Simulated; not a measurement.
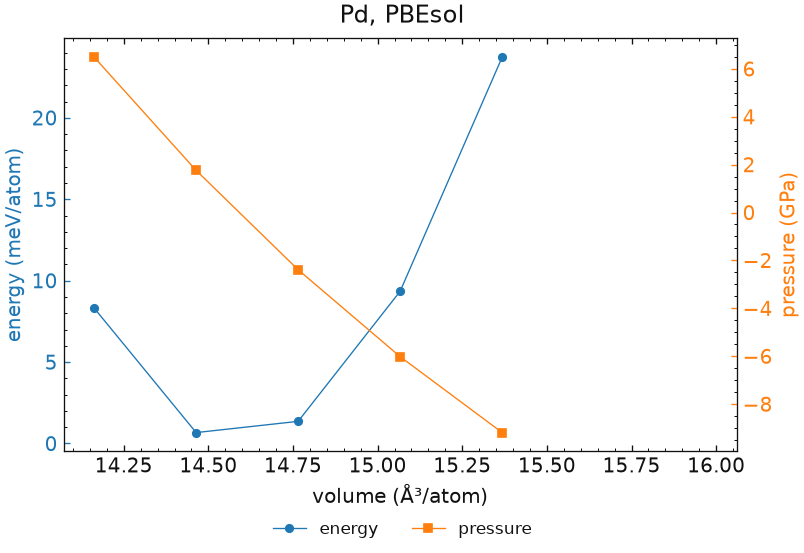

The plot gives the computed energy and pressure against volume for Pd, space group P6_3/mmc (No. 194).

Cell as given: a = 2.763 Å, b = 2.763 Å, c = 9.118 Å, α = 90.00°, β = 90.00°, γ = 120.00°; 4 atoms.

Calculation: all-electron LAPW DFT, no spin polarisation; energies at scaled volumes of the given cell, shape and fractions fixed, counted from the fit's minimum, third-order Birch-Murnaghan fit. Level: PBEsol.

k mesh 11×11×3; occupations Fermi–Dirac; smearing width 0.05 eV; potentials all electron LAPW, scalar relativistic; program settings basis error eV/atom 0.001.

The points at volume 15.67 Å³/atom and 15.97 Å³/atom are left out of the plot. What values does the calculation give there?

```json
{"volume (Å³/atom)": "15.67", "energy (meV/atom)": "43.67", "pressure (GPa)": "-11.95"}
{"volume (Å³/atom)": "15.97", "energy (meV/atom)": "68.44", "pressure (GPa)": "-14.34"}
```

Note: the atomic fractions, and in a volume scan the shape, are frozen while scaling, which makes layered, chain and framework solids too stiff.

The PBEsol equation of state behind this (4 atoms in its input) took 2.8 min on 2 threads of Arm Neoverse V2. The host was shared, and the program was a development build.
